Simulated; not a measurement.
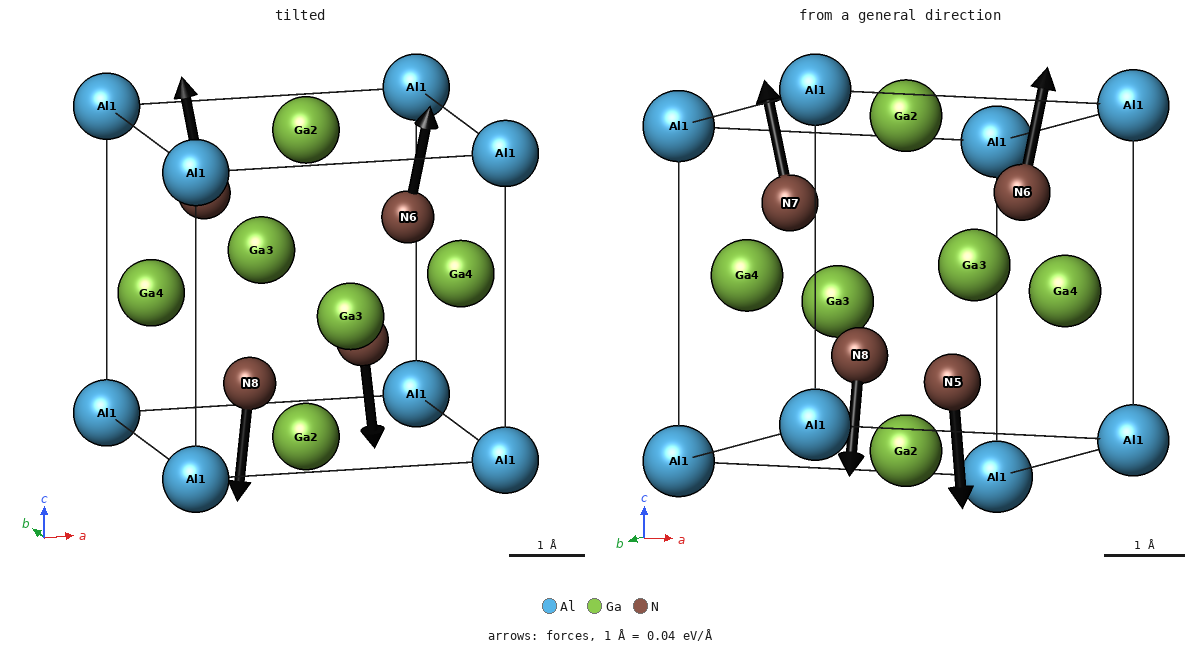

The image is a spheres-only drawing of a crystal, viewed slightly off an axis and from a general direction. The edges of the simulation cell are marked. The arrows are the computed forces on the atoms.

System: AlGa$_{3}$N$_{4}$. The numbers come from DFT r2SCAN, scalar-relativistic, plane waves, PAW, using 500 eV cutoff, a 6×6×6 sampling of the Brillouin zone, Gaussian smearing of 0.05 eV, no spin polarisation.

Has this structure been optimised to equilibrium?

No. The atoms still feel forces of up to about 0.051 eV/Å, above a usual threshold of 0.01 to 0.03 eV/Å.

Name the atom under the greatest force.

All N atoms, about 0.051 eV/Å.

Its origin is a structure listed in the Materials Project. The cell was then strained or its atoms displaced on purpose. A calculation with the program used it as input.

Time and hardware: the r2SCAN single point behind this (8 atoms in its input) took 14 s (wall time) on 2 threads of Arm Neoverse V2, with a peak memory of 0.5 GiB. The host was shared with other jobs. The program was a development build.
